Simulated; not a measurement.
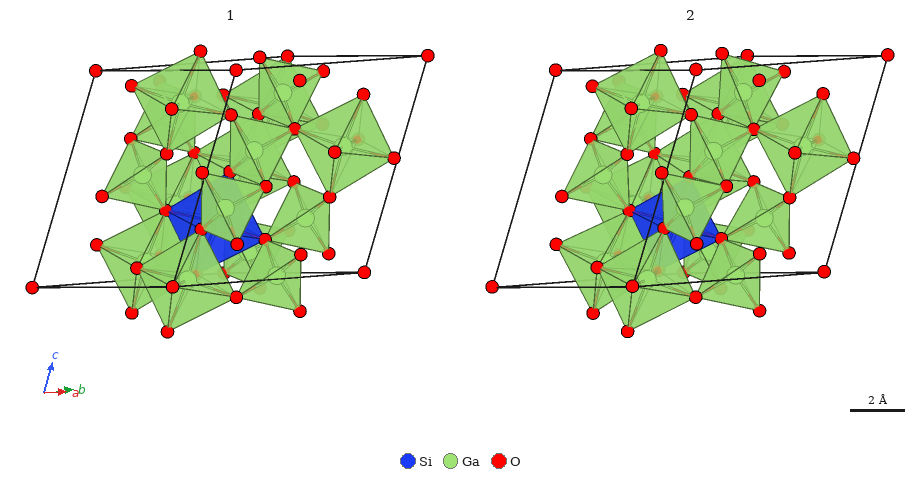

Two geometries of a defect cell of composition Ga15SiO24, drawn at one scale. One is the start of a relaxation, the other its converged end. A polyhedral model of the cell of the calculation (origin shifted), seen from a free direction.

Computed with DFT PBEsol, scalar-relativistic, plane waves, PAW. Set-up: plane-wave cutoff 420 eV; k-point mesh 2 × 2 × 2; occupations gaussian; smearing width 0.02 eV; mesh shifted by (0.5, 0.5, 0.5); collinear spin; atoms relaxed in a fixed cell; force threshold 0.03 eV/Å; at most 40 steps.

> Which of the two is the end point?

Structure 2 is the relaxed one. After 6 geometry steps the energy has fallen by 1.274 eV per cell of the calculation. The largest force component goes from 2.5 to 0.0071 eV/Å. The largest moves, 0.20 Å, are those of O atoms. Largest moves by element: O 0.20 Å, Ga 0.05 Å, Si 0.04 Å. The cell doesn't change. Among the contacts that change: O–Si 2.076 → 1.892 Å, O–Si 1.947 → 1.788 Å, O–Si 2.017 → 1.859 Å, Ga–O 2.076 → 2.156 Å. Bond angles that change, for instance: O–Ga–O 80.9° → 72.1°, O–Ga–O 80.9° → 72.9°, Si–O–Ga 121.6° → 129.3°. The program noted that the starting moments weren't kept. The run took 2.2 min on 8 threads of Arm Neoverse V2, with other jobs on the host, peak memory 3.5 GiB.

Limits of the set-up: the k-point mesh may be coarse for a cell with partly filled bands; the periodic images lie only 7.5 Å apart, so the values are limited by the cell's size.
